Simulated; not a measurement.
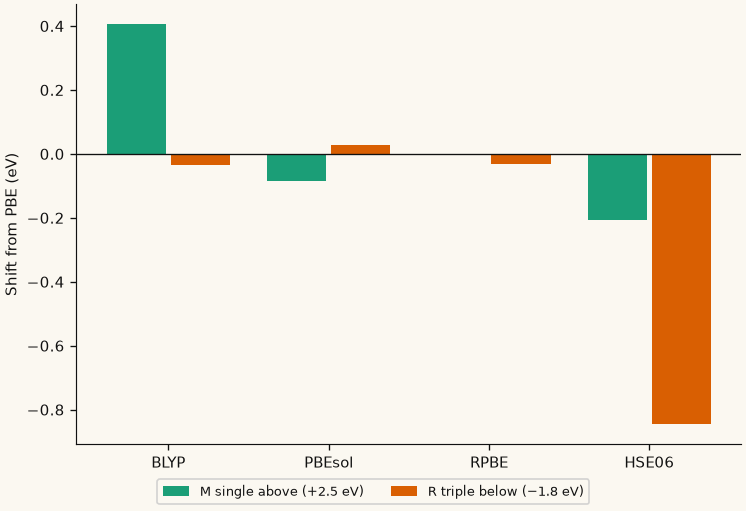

Levels near the Fermi level of simple cubic As, space group Pm-3m, 1 atom in the cell (cubic a = 2.704 Å), a metal, by five methods on one cell, as shifts from PBE. Each level is counted from the Fermi level of its run and named by k point, degeneracy (spin aside) and side; the legend gives its PBE energy.

Which method departs most from PBE, and how?

Answer. HSE06: it moves M single above by −0.21 eV and R triple below by −0.85 eV. Exact exchange pushes filled levels down from the Fermi level and so widens the occupied bands. At these levels the other methods stay within 0.41 eV of PBE.

| method | M single above (eV) | R triple below (eV) |
| --- | --- | --- |
| BLYP | 2.95 | −1.84 |
| PBE | 2.55 | −1.80 |
| PBEsol | 2.46 | −1.78 |
| RPBE | 2.54 | −1.83 |
| HSE06 | 2.34 | −2.65 |

Settings. BLYP: built-in PAW, 10×10×10 k mesh, 420 eV cutoff, Fermi-Dirac smearing of 0.05 eV. PBE: built-in PAW, 10×10×10 k mesh, 420 eV cutoff, Gaussian smearing of 0.011 eV. PBEsol: built-in PAW, 8×8×8 k mesh in the self-consistent step, 420 eV cutoff, Fermi-Dirac smearing of 0.05 eV. RPBE: built-in PAW, 10×10×10 k mesh, 420 eV cutoff, Gaussian smearing of 0.05 eV. HSE06: built-in PAW, 6×6×6 k mesh, 420 eV cutoff, Fermi-Dirac smearing of 0.05 eV. No run carries moments or holds spin-orbit coupling.

Spin-orbit coupling is left out, which matters for As. This isn't the form of As at room conditions, which is rhombohedral. BLYP, PBEsol, RPBE and HSE06: the PAW data sets were made with another functional. PBEsol: the k mesh is thin for a metal, so its Fermi level is uncertain. HSE06: the k mesh is coarse, so the values aren't converged, least of all with exact exchange. The meshes or smearings differ, which moves the Fermi levels.

Run times: 5 timed runs behind this took 0.55 to 12 s of wall time each (median 0.75 s), on 2 threads of various AMD EPYC, Arm Neoverse and Intel Xeon processors, plus one NVIDIA H100 GPU for one of the runs. For example: RPBE single point, 0.55 s on 2 threads; PBE single point, 0.69 s on 2 threads; BLYP band structure, 1.4 s on 2 threads; HSE06 single point, 12 s on one NVIDIA H100 GPU, with 2 threads. The times give a sense of scale, and aren't a controlled comparison. The hosts were shared with other jobs. The program was a development build.
